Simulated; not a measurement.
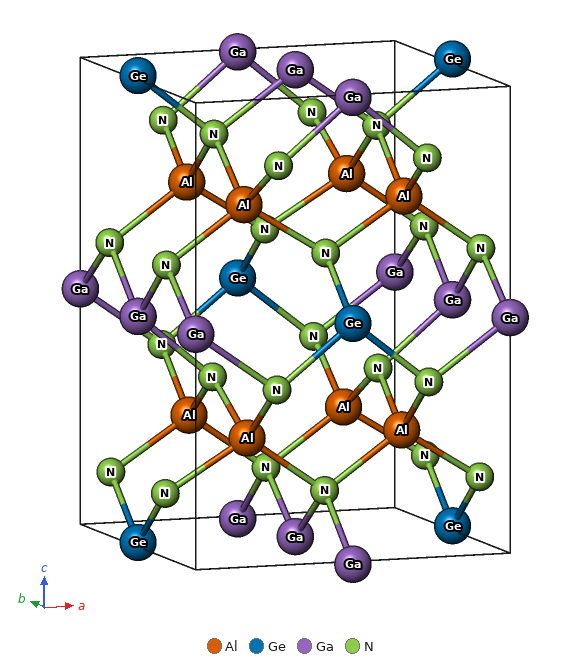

The crystal in a ball-and-stick representation, seen slightly off an axis. The lines enclose the conventional unit cell; boundary atoms appear with their images.

Size of the cell: a = 6.34 Å, b = 6.34 Å, c = 8.93 Å, α = 90.00°, β = 90.00°, γ = 90.00°.

The composition is Al₄Ga₂GeN₈.

### Identify the Bravais lattice.

Body-centred orthorhombic.

### How many neighbours does Al have, and of what kind?

Four N in a distorted tetrahedral arrangement at about 1.9 Å.

### What kind of network do the bonds form?

The bonds build a three-dimensional framework.

The structure comes from a structure listed in the Materials Project, repeated into a supercell with a point defect put in. Later steps of the study changed the cell or its atoms. It was set up as input for a calculation with the program.

Run time: a run of the PBE path search behind this (15 atoms in its input) lasted 80 s of wall time on 4 threads of AMD EPYC 9R45 (Zen 5), with a peak memory of 1.4 GiB. The host was shared, so the time is rough. The program was a development build.
